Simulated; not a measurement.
Single-point calculation of SnS (part 1 of 2)

System: SnS (Pnma, 8 atoms in the cell).
Method: DFT, PBE0, plane waves, PAW, no spin polarisation.

The structure derives from an entry of the Crystallography Open Database. The geometry comes from this level: r2SCAN. Figures and captions count atoms from 1; the log counts them from 0 in places.

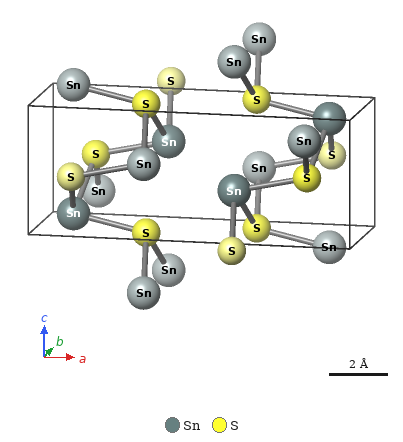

**Figure 1.** The structure (ball-and-stick view of the cell of the calculation, seen slightly off an axis; neighbours outside the cell are drawn fainter). Near neighbours in the crystal (not all of them lie inside the picture): Sn has 3 S at 2.63 to 2.64 Å; S has 3 Sn at 2.63 to 2.64 Å.

### The input
```yaml
crystal:
  lattice:
    - [11.3904916127, 0.0, 0.0]
    - [0.0, 3.9602140011, 0.0]
    - [0.0, 0.0, 4.543197757]
  atoms:
    - { symbol: Sn, position: [0.1215835349, 0.25, 0.1326730264] }
    - { symbol: Sn, position: [0.3784164651, 0.75, 0.6326730264] }
    - { symbol: Sn, position: [0.6215835349, 0.25, 0.3673269736] }
    - { symbol: Sn, position: [0.8784164651, 0.75, 0.8673269736] }
    - { symbol: S, position: [0.847482396, 0.25, 0.4899509007] }
    - { symbol: S, position: [0.652517604, 0.75, 0.9899509007] }
    - { symbol: S, position: [0.347482396, 0.25, 0.0100490993] }
    - { symbol: S, position: [0.152517604, 0.75, 0.5100490993] }
kpoints:
  mp_grid: { grid: [2, 4, 4] }
  band_path:
    path:
      - [0.0, 0.0, 0.0]
      - [0.5, 0.0, 0.0]
      - [0.5, 0.5, 0.0]
      - [0.0, 0.5, 0.0]
      - [0.0, 0.0, 0.5]
      - [0.5, 0.0, 0.5]
      - [0.5, 0.5, 0.5]
      - [0.0, 0.5, 0.5]
      - [0.0, 0.0, 0.460938]
      - [0.0, 0.335937, 0.0]
      - [0.0, 0.3333333333, 0.0]
    npoints: 1
hamiltonian:
  xc: pbe0
scf:
  occupations: { method: fixed }
  n_extra_bands: 6
output:
  forces: true
  stress: true
  eigenvalues: true
  write_density: true
  write_potential: true
  elf: true
  volumetric_format: npy
```

Hardware: 8 threads of Intel Xeon @ 2.50GHz (Skylake/Cascade Lake), 32 GiB of memory available, shared host.

Run as:
```bash
dft run input.yaml --threads 8 --pin off --max-ram 20275MiB --backend cpu --events-out ev --progress --plain --runs-dir out
```

### What the program printed
```
Warning: output.stress: scf.convergence.dr2_threshold = 1e-7 eV (the SCF's general default) is looser than the 8e-10 eV advised for a printed stress (1e-10 eV for each atom of the cell: 8). What an SCF threshold leaves in a stress goes as its square root, and in the free energy as the threshold itself, and one threshold admits the most on a small cell: of the crystals measured, under no hybrid functional and no lock of the moments, on runs that ended without the residual-converged pass, on stresses that held no estimate of that error, the worst erred by over 100 MPa in a component at 1e-7 eV an atom and by under 5 at 1e-10. Set scf.convergence.dr2_threshold to 8e-10 eV or tighter. The threshold is an SCF's pass mark: one that does not reach it within its budget of iterations ends unconverged, or closes short of it on a stop that the run arms, and scf.convergence.dr2_threshold's page says what that costs each kind of run
Warning: output.stress: scf.exx.energy_threshold = 1e-6 eV is looser than the 8e-8 eV advised for a stress under a hybrid functional (1e-8 eV for each atom of the cell: 8). Every SCF of the exchange loop can meet its threshold on dr2 while the loop round them stops early: no threshold on dr2 bounds what that leaves in the stress. Set scf.exx.energy_threshold to 8e-8 eV or tighter. The threshold is the loop's pass mark: a loop that does not reach it within its budget of cycles ends unconverged, and scf.exx.energy_threshold's page has the law
scf.n_extra_bands = 6 over 40 filled bands (N_el = 80.0): the run solves 46 bands
Engine: dft, x86_64-unknown-linux-gnu
Pseudopotentials: kind: paw
Pseudopotential: Sn, paw, valence charge 14, recommended cutoff 420 eV (normal), Sn.paw
Pseudopotential: S, paw, valence charge 6, recommended cutoff 420 eV (normal), S.paw
Functional definition: PBE0
  parameter a = 0.25
  parameter kappa = 0.804
  parameter beta = 0.06672455060314922
  exchange = (1 - a)*pbe_x(kappa = kappa, mu = beta*pi^2/3) + a*exact_x
  correlation = pbe_c(beta = beta)
davidson cushion auto → on  (no smearing: the cushion is to keep the highest requested band from converging to the state above it; pin scf.eigensolver.cushion to override)
Crystal: 8 atoms, lattice volume = 204.938 Å³
Basis set: ecut = 420 eV, 4021 PW (Γ), exchange–correlation on 160×54×64 points (8 copies of the dense FFT grid, shifted against one another)
Bands: 46, of which v1, the nominal top of the filled ones, is band 40 counted from 1 (39 counted from 0)
Symmetry: 8 space group operations
Space group: Pnma (ITA 62), of the structure as read, at distance tolerance 5.9e-5 Å
k-points: 18 of 32
Non-local potential: Sn, projectors of the file, l = 0: 2, l = 1: 2, l = 2: 2, l = 3: 2
Non-local potential: S, projectors of the file, l = 0: 2, l = 1: 2, l = 2: 2
PAW form: soft (Blöchl's): semilocal exchange-correlation on the pseudo side does not see the compensation charge
PAW frozen core: Sn, regenerated for the run's functional, and the local potential with it (the file was generated under x = pbe(κ = 0.804, μ = 0.2195149727645171), c = pbe(β = 0.06672455060314922))
PAW frozen core: S, regenerated for the run's functional, and the local potential with it (the file was generated under x = pbe(κ = 0.804, μ = 0.2195149727645171), c = pbe(β = 0.06672455060314922))
PAW one-centre angular grid: Sn, 590 points (default); XC on 64 Gauss nodes
PAW one-centre angular grid: S, 110 points (default); XC on 64 Gauss nodes
Initial density: superposition of atomic densities (neutral atoms: chi_scale 0, normalization atom), corrected by the library's trained network
Initial wavefunctions: pseudopotential atomic-orbital guess
Functional: x = pbe(κ = 0.804, μ = 0.2195149727645171), c = pbe(β = 0.06672455060314922), warm-up for x = 0.75 pbe(κ = 0.804, μ = 0.2195149727645171) + 0.25 exact, c = pbe(β = 0.06672455060314922)
SCF iter   1: F=—  HF=-27708.714897 eV  |F-HF|=—  |Δ(HF+E_count)|=         —  Δρ=2.03e-3  dr2=1.71e-2  ethr=1.77e-3  ⟨swp⟩=8.1  Hψ=3805  notcnv=0
preconditioner: auto → none  [insulator: Δε(μ)=1.285 eV  Ē_g=15.891 eV  n_scr=48 (ndim 8)  ℏωp=23.2 eV  f_vac=0.000]
SCF iter   2: F=—  HF=-27708.717534 eV  |F-HF|=—  |Δ(HF+E_count)|=   2.64e-3  Δρ=1.23e-3  dr2=7.31e-3  ethr=2.13e-5  ⟨swp⟩=5.3  Hψ=2999  notcnv=0  defer=3
iter 3 solved again at ethr=2.75e-7 eV; its pass at ethr=9.14e-6 eV (dr2=2.20e-4 eV) is discarded
SCF iter   3: F=—  HF=-27708.715920 eV  |F-HF|=—  |Δ(HF+E_count)|=   1.61e-3  Δρ=4.41e-4  dr2=2.14e-4  ethr=2.75e-7  ⟨swp⟩=4.7  Hψ=4606  notcnv=0  defer=2
SCF iter   4: F=-27708.716301 eV  HF=-27708.716255 eV  |F-HF|=4.65e-5  |Δ(HF+E_count)|=   3.34e-4  Δρ=1.59e-4  dr2=3.56e-5  ethr=2.68e-7  ⟨swp⟩=3.1  Hψ=2227  notcnv=0
SCF 1 stopped early in 4 iterations: F = -27708.716301 eV  dr2 = 3.56e-5
  greatest PAW one-centre occupation: 0.992 electrons in one spin orbital (limit 2), on the Sn atom at site 3 (counted from 0), in its partial waves of l = 2
Initial density: handed on by an earlier stage of this run
Initial wavefunctions: those handed on with the density
Functional: x = 0.75 pbe(κ = 0.804, μ = 0.2195149727645171) + 0.25 exact, c = pbe(β = 0.06672455060314922)
Frozen-core exchange: fock
SCF iter   1: F=—  HF=-27724.797934 eV  |F-HF|=—  |Δ(HF+E_count)|=         —  Δρ=4.88e-3  dr2=3.82e-2  ethr=4.45e-7  ⟨swp⟩=8.9  Hψ=5244  notcnv=0
preconditioner: auto → none  [insulator: Δε(μ)=2.328 eV  Ē_g=9.944 eV  n_scr=48 (ndim 8)  ℏωp=16.4 eV  f_vac=0.000]
SCF iter   2: F=—  HF=-27724.784871 eV  |F-HF|=—  |Δ(HF+E_count)|=   1.31e-2  Δρ=1.91e-3  dr2=1.02e-2  ethr=4.45e-7  ⟨swp⟩=5.2  Hψ=3613  notcnv=0
SCF iter   3: F=—  HF=-27724.820246 eV  |F-HF|=—  |Δ(HF+E_count)|=   3.54e-2  Δρ=1.25e-3  dr2=4.10e-3  ethr=4.45e-7  ⟨swp⟩=5.0  Hψ=3671  notcnv=0
SCF iter   4: F=—  HF=-27724.818959 eV  |F-HF|=—  |Δ(HF+E_count)|=   1.29e-3  Δρ=1.70e-4  dr2=3.30e-4  ethr=4.45e-7  ⟨swp⟩=4.2  Hψ=3239  notcnv=0
SCF iter   5: F=—  HF=-27724.820580 eV  |F-HF|=—  |Δ(HF+E_count)|=   1.62e-3  Δρ=2.43e-4  dr2=1.64e-4  ethr=7.06e-8  ⟨swp⟩=5.0  Hψ=2827  notcnv=0
SCF iter   6: F=—  HF=-27724.820534 eV  |F-HF|=—  |Δ(HF+E_count)|=   4.58e-5  Δρ=4.33e-5  dr2=2.92e-5  ethr=7.06e-8  ⟨swp⟩=3.6  Hψ=2528  notcnv=0
SCF iter   7: F=-27724.820655 eV  HF=-27724.820664 eV  |F-HF|=8.77e-6  |Δ(HF+E_count)|=   1.29e-4  Δρ=6.43e-5  dr2=1.43e-5  ethr=4.41e-9  ⟨swp⟩=5.1  Hψ=3180  notcnv=0
SCF 2 stopped early in 7 iterations: F = -27724.820655 eV  dr2 = 1.43e-5
  Residual-converged pass: ⟨swp⟩=3.1  Hψ=2363  notcnv=0  max |occ|·‖R‖ = 6.3e-6 eV (tolerance 6.7e-6 eV)  dr2=1.42e-5  dr2_onsite=3.54e-7  max |Δocc| = 0.0e0
hybrid outer 1: dexx = +4.579e-2 eV, tail = 3.13e-4 eV
Frozen-core exchange: fock
SCF iter   1: F=—  HF=-27724.819001 eV  |F-HF|=—  |Δ(HF+E_count)|=         —  Δρ=4.34e-5  dr2=1.06e-5  ethr=1.96e-6  ⟨swp⟩=3.4  Hψ=1910  notcnv=0
preconditioner: auto → none  [insulator: Δε(μ)=2.356 eV  Ē_g=9.948 eV  n_scr=48 (ndim 8)  ℏωp=16.4 eV  f_vac=0.000]
SCF iter   2: F=—  HF=-27724.819012 eV  |F-HF|=—  |Δ(HF+E_count)|=   1.15e-5  Δρ=2.19e-5  dr2=5.96e-6  ethr=7.07e-9  ⟨swp⟩=5.1  Hψ=3167  notcnv=0
SCF iter   3: F=—  HF=-27724.819024 eV  |F-HF|=—  |Δ(HF+E_count)|=   1.20e-5  Δρ=1.76e-5  dr2=1.31e-6  ethr=8.59e-10  ⟨swp⟩=5.0  Hψ=3450  notcnv=0  defer=2
SCF iter   4: F=—  HF=-27724.819024 eV  |F-HF|=—  |Δ(HF+E_count)|=   2.18e-7  Δρ=8.68e-6  dr2=1.53e-7  ethr=8.59e-10  ⟨swp⟩=4.2  Hψ=2433  notcnv=0  defer=2
SCF iter   5: F=—  HF=-27724.819025 eV  |F-HF|=—  |Δ(HF+E_count)|=   8.04e-8  Δρ=4.66e-6  dr2=5.55e-8  ethr=1.78e-10  ⟨swp⟩=3.9  Hψ=2204  notcnv=0  defer=2
SCF iter   6: F=—  HF=-27724.819025 eV  |F-HF|=—  |Δ(HF+E_count)|=   1.21e-8  Δρ=1.41e-6  dr2=6.79e-9  ethr=6.55e-11  ⟨swp⟩=4.3  Hψ=2572  notcnv=0  defer=2
SCF iter   7: F=-27724.819025 eV  HF=-27724.819025 eV  |F-HF|=1.03e-9  |Δ(HF+E_count)|=   2.40e-9  Δρ=4.08e-7  dr2=1.16e-9  ethr=7.77e-12  ⟨swp⟩=4.5  Hψ=2619  notcnv=0  defer=5
SCF 3 converged in 7 iterations: F = -27724.819025 eV  dr2 = 1.16e-9
  Residual-converged pass: ⟨swp⟩=3.0  Hψ=2033  notcnv=0  max |occ|·‖R‖ = 8.8e-7 eV (tolerance 8.9e-7 eV)  dr2=1.22e-9  dr2_onsite=3.61e-11  max |Δocc| = 0.0e0
hybrid outer 2: dexx = +1.224e-5 eV, tail = 2.69e-7 eV, Δε = 2.47e-3 eV (about 1.02e-4 eV left of the loop's levels), ΔF = 1.75e-2 eV/Å (tail 3.15e-3)
Frozen-core exchange: fock
SCF iter   1: F=—  HF=-27724.819021 eV  |F-HF|=—  |Δ(HF+E_count)|=         —  Δρ=2.38e-6  dr2=2.00e-8  ethr=1.68e-9  ⟨swp⟩=4.2  Hψ=2150  notcnv=0
preconditioner: auto → none  [insulator: Δε(μ)=2.356 eV  Ē_g=9.949 eV  n_scr=48 (ndim 8)  ℏωp=16.4 eV  f_vac=0.000]
SCF iter   2: F=-27724.819021 eV  HF=-27724.819021 eV  |F-HF|=2.04e-9  |Δ(HF+E_count)|=   2.22e-8  Δρ=1.18e-6  dr2=3.18e-9  ethr=2.12e-11  ⟨swp⟩=4.7  Hψ=2867  notcnv=0  defer=2
SCF 4 converged in 2 iterations: F = -27724.819021 eV  dr2 = 3.18e-9
  Residual-converged pass: ⟨swp⟩=3.0  Hψ=1910  notcnv=0  max |occ|·‖R‖ = 1.4e-6 eV (tolerance 1.4e-6 eV)  dr2=3.18e-9  dr2_onsite=7.72e-11  max |Δocc| = 0.0e0
```

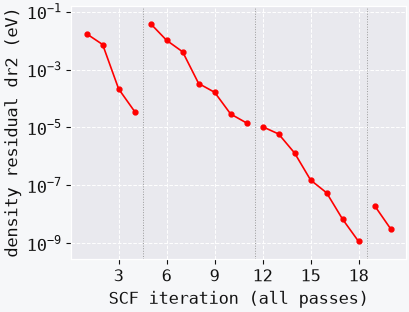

**Figure 2.** Convergence of the self-consistent field: density residual dr2 against the SCF iteration. The run starts with a semilocal functional; after that each stretch between dotted lines is one SCF of the hybrid functional between two exact rebuilds of the exchange operator by the outer loop. Early passes are stopped at a loose threshold. The passes take 4, 7, 7 and 2 iterations.

```
hybrid outer 3: dexx = +2.045e-8 eV, tail = 7.03e-9 eV, Δε = 2.05e-5 eV (about 3.51e-6 eV left of the loop's levels), ΔF = 4.80e-4 eV/Å (tail 4.30e-4)
the search or the solves at the SCF's close seem to have found levels that the self-consistency loop had missed (the run counts 2). By its estimate they hold under 1e-12 electrons; where the run keeps them, the occupations were computed again with them
NSCF: frozen V_eff on 11 k-points
hybrid SCF converged: 3 outer / 16 inner (+4 warm-up), last move |dexx| = 2.04e-8 eV, tail = 7.03e-9 eV
Stability not checked: this state was not tested for a lower state beside it, because the functional holds exact exchange (a hybrid, or Hartree-Fock), whose exchange loop this test does not read (fock_operator; see scf.lower_state_search)
Free energy (F): -27724.819021 eV
Frozen-core exchange: fock
Harris-Foulkes:  -27724.819021 eV  (|F-HF|=2.04e-9)
Internal energy: -27724.819021 eV  (E = F + TS)
E sigma→0 (E₀):  -27724.819021 eV
Fermi energy:    6.840340 eV
--- Per-component energies (eV) ---
  E_band       = -628.441406
  E_kinetic    = 1163.562614
  E_local      = -4542.240209  (includes V_loc(G=0)·N_el)
  E_nonlocal   = -20.893088
  E_hartree    = 2550.520391
  E_xc         = -1470.372122
  E_vxc        = -566.966199  (∫ρ·V_xc dr)
  E_exx        = -222.588606  (= α·E_x^exact, valence–valence)
  E_paw        = -19181.676581  (= ΣΔE_a)
  E_vpaw       = -1317.768631  (= ΣTr[D̂ρ^β])
  E_aug_tail   = 0.000004  (compensation charges beyond the density's cutoff)
  E_ewald      = -6001.870764
  E_core_change = 0.739338  (= ΣΔE_core)
  E_smearing   = -0.000000  (= −TS)
  E_closure    = 0.000000  (closes the sum)
  Σ components = -27724.819021   (vs F -27724.819021, Δ=0.00e0)
```

The PBE0 single point behind this (8 atoms in its input) took 1.8 min on 8 threads of Intel Xeon Platinum 8259CL (Skylake/Cascade Lake). The machine was shared, so the time is rough. The program was a development build.
